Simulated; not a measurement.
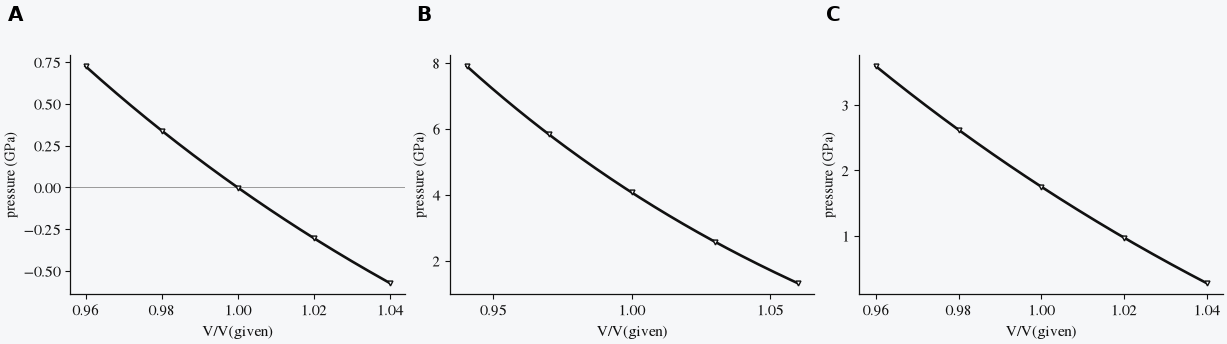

Each panel shows the pressure against V/V(given) for one of these solids: HgTe, F-43m (No. 216), 33.5 Å³/atom; MgTl, Pm-3m (No. 221), 24.1 Å³/atom; TlBr, Fm-3m (No. 225), 38.9 Å³/atom.

Calculation: periodic Kohn-Sham DFT of a crystal at fixed atoms, scaled to the stated factor times the given cell; pressure positive in compression, energy less spherical unpolarised free atoms. Level: PBE, no spin-orbit coupling.

> Which panel belongs to which solid?

A is TlBr (pressure from −0.573 GPa to 0.725 GPa); B is HgTe (pressure from 1.319 GPa to 7.898 GPa); C is MgTl (pressure from 0.277 GPa to 3.590 GPa).

For HgTe, limits of the calculation: no spin-orbit coupling on heavy atoms; the volumes run don't bracket the minimum of the energy, so any equilibrium value is extrapolated.

For MgTl, limits of the calculation: no spin-orbit coupling on heavy atoms; the volumes run don't bracket the minimum of the energy, so any equilibrium value is extrapolated.

For TlBr, limits of the calculation: no spin-orbit coupling on heavy atoms.

Timing: 15 timed runs behind this (inputs of 2 atoms) took 3.8 to 26 s of wall time each (median 5.4 s), on one thread (processor not recorded). The program was a development build.
